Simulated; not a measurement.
Consider SiC (slab).

```yaml
crystal:
  lattice:
    - [3.07520, 0.00000, 0.00000]
    - [-1.53760, 5.70759, 0.00000]
    - [0.00000, 0.00000, 26.38494]
  atoms:
    - { symbol: C, position: [0.30016, 0.60041, 0.29574] }
    - { symbol: Si, position: [0.85811, 0.71625, 0.32289] }
    - { symbol: Si, position: [0.16207, 0.32422, 0.34212] }
    - { symbol: C, position: [0.72356, 0.44716, 0.36751] }
    - { symbol: C, position: [0.99779, 0.99573, 0.36454] }
    - { symbol: Si, position: [0.48939, 0.97891, 0.40903] }
    - { symbol: Si, position: [0.75895, 0.51802, 0.43364] }
    - { symbol: C, position: [0.34679, 0.69369, 0.44840] }
    - { symbol: C, position: [0.60725, 0.21463, 0.46212] }
    - { symbol: Si, position: [0.09597, 0.19208, 0.50339] }
    - { symbol: Si, position: [0.36866, 0.73745, 0.51887] }
    - { symbol: C, position: [0.95114, 0.90246, 0.53756] }
    - { symbol: C, position: [0.21997, 0.44000, 0.55147] }
    - { symbol: Si, position: [0.70787, 0.41581, 0.59309] }
    - { symbol: Si, position: [0.97595, 0.95193, 0.60771] }
    - { symbol: C, position: [0.55934, 0.11886, 0.62461] }
    - { symbol: C, position: [0.83164, 0.66289, 0.64168] }
    - { symbol: Si, position: [0.31737, 0.63431, 0.68304] }
    - { symbol: Si, position: [0.58690, 0.17347, 0.69600] }
    - { symbol: C, position: [0.16691, 0.33321, 0.70748] }
```

Theory: DFT r2SCAN, scalar-relativistic, plane waves, PAW.

> What can the converged valence pseudo-density and electron localisation function tell about the bonding?

Si–C (1.88 Å): ρ at the midpoint is about 0.92 e/Å³; the ELF peaks at about 0.95 between the atoms.

> Does the calculation give a band gap?

It has no gap at the Fermi level in this calculation.

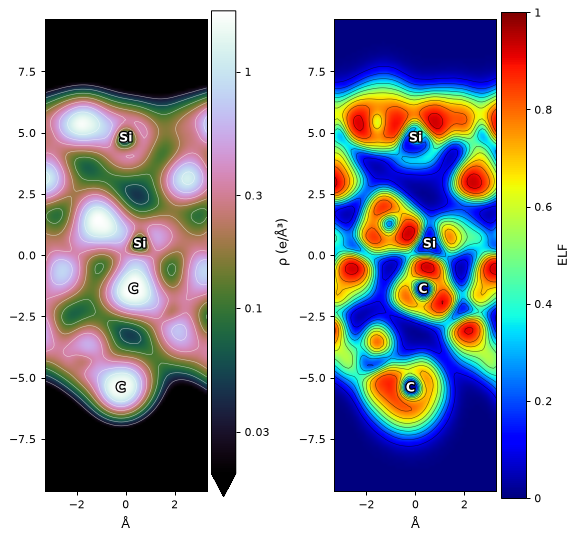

Computed valence pseudo-density and electron localisation function on the (100) plane of the calculation cell, a cut from vacuum to vacuum, in this order. Atoms just off the plane (Si, 0.5 Å away and C, 0.3 Å away) can leave unmarked features too.

Core electrons are frozen (PAW), and the valence fields are smoothed inside the atomic spheres.

Timing: the r2SCAN relaxation behind this (20 atoms in its input) needed 27 min of wall time on 2 threads of Arm Neoverse V2, with a peak memory of 2.1 GiB. The command was `dft run input.yaml --threads 2 --pin off --max-ram 5120MiB --backend cpu --events-out ev --progress --plain --runs-dir out`. The host was shared with other jobs. The program was a development build.
